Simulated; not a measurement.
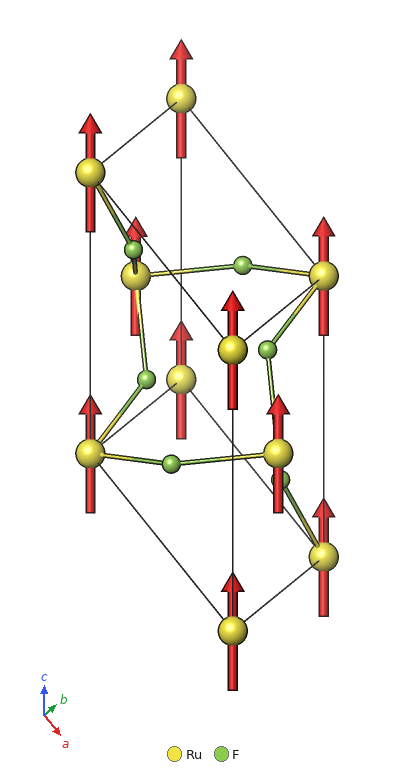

Shown here is a ball-and-stick view of the crystal, taken slightly off an axis. Atoms at the boundary of the simulation cell (the box) are drawn once for each face, edge or corner they touch. Arrows are the site magnetic moments above 0.25 μB (those induced on non-metal atoms are left out); longer means larger, and red and blue are up and down (without spin-orbit coupling the axis itself is arbitrary).

This is the state reached for RuF$_{3}$. Method: DFT PBE, scalar-relativistic, plane waves, PAW; a basis cut at 420 eV, k-point mesh 10×10×10, Gaussian smearing of 0.1 eV, collinear spins.

### How are the moments ordered?

Ferromagnetic (within this cell). Site moments: 2 Ru +0.6 μB. The net spin moment of the whole cell is 2.0 μB, including what lies between the atoms and on sites without an arrow.

The structure was taken from a structure listed in the Materials Project. What is shown is the relaxed result from DFT PBE, scalar-relativistic, plane waves, PAW.

The PBE cell relaxation behind this (8 atoms in its input) took 4.1 min of wall time on 4 threads of Arm Neoverse V1, with a peak memory of 2.7 GiB. The host was shared with other jobs. The program was a development build.
